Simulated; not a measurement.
Start from this file.

```xyz
4
Lattice="4.0691 0.0000 0.0000 0.0000 4.0691 0.0000 0.0000 0.0000 5.4669" Properties=species:S:1:pos:R:3 pbc="T T T"
In    0.0000    0.0000    2.7334
As    0.0000    0.0000    0.0000
In    2.0346    2.0346    0.0000
As    2.0346    2.0346    2.7334
```

> What crystal do these data define?

Formula: InAs. Space group I4/mmm (No. 139), lattice body-centred tetragonal. It has 4 atoms to the cell (2 In, 2 As). Each In atom has six As in an octahedral arrangement at 2.73 to 2.88 Å around it. Each As atom has six In in an octahedral arrangement at 2.73 to 2.88 Å around it. The bonds build a three-dimensional framework.

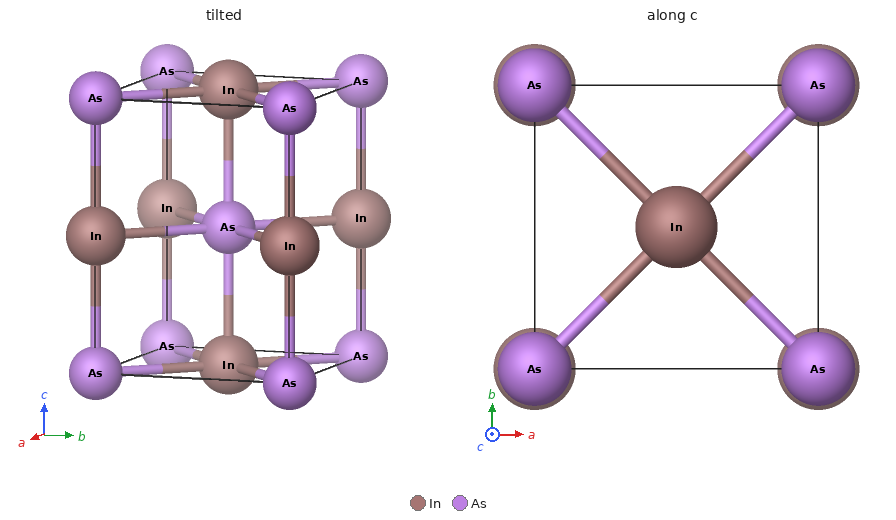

Crystal structure, ball-and-stick style, seen slightly off an axis and along the c axis. Lines trace the edges of the conventional unit cell.

Provenance: a structure listed in the Materials Project. The cell was then strained or its atoms displaced on purpose. It was run through an electronic-structure code as a DFT input.

The PBE single point behind this (2 atoms in its input) took 7.8 s of wall time on one thread (processor not recorded). Command: `dft run input.yaml --threads 1 --pin off --max-ram 1228MiB --backend cpu --events-out ev --progress --plain --runs-dir out`. The program was a development build.
